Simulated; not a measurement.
System: MoN2, space group P4/mbm, 6 atoms in the cell.

```xyz
6
Lattice="4.3481 0.0000 0.0000 0.0000 4.3481 0.0000 0.0000 0.0000 2.7675" Properties=species:S:1:pos:R:3 pbc="T T T"
Mo    0.0000    0.0000    0.0000
Mo    2.1740    2.1740    0.0000
N     2.6595    3.8626    1.3837
N     1.6886    0.4854    1.3837
N     0.4854    2.6595    1.3837
N     3.8626    1.6886    1.3837
```

Computed with an electronic-structure code: PBEsol, Mo d U = 4 eV, built-in PAW, no spin polarisation, no spin-orbit coupling, 6×6×10 k mesh, 420 eV cutoff, Fermi-Dirac smearing of 0.05 eV.

What will the band structure look like? The path is Γ–X–M–Γ–Z–R–A–Z|X–R|M–A.

A metal: 4 bands cross the Fermi level along this path. Bands cross the Fermi level on Γ–X, X–M, M–Γ, Γ–Z, Z–R, A–Z, X–R and M–A, and not on R–A. At R the nearest levels lie 1.83 eV below and 2.55 eV above the Fermi level.

The PAW data sets were made with another functional. The cell is at −12 GPa in this functional. Most measured crystals of this composition in the Crystallography Open Database have another space group (No. 160).

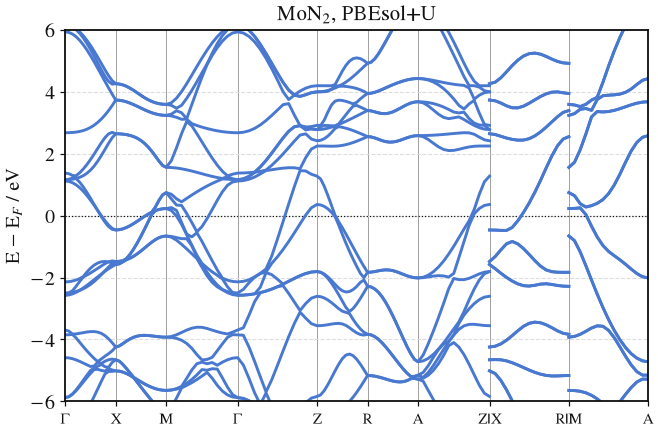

Band structure. Energies are counted from the Fermi level.

The PBEsol+U band structure behind this (6 atoms in its input) took 11 s of wall time on 2 threads of Arm Neoverse V1, with a peak memory of 0.47 GiB. Launch command: `dft run input.yaml --threads 2 --pin off --max-ram 5632MiB --backend cpu --events-out ev --progress --plain --runs-dir out`. The host was shared, so the time is rough. The program was a development build.
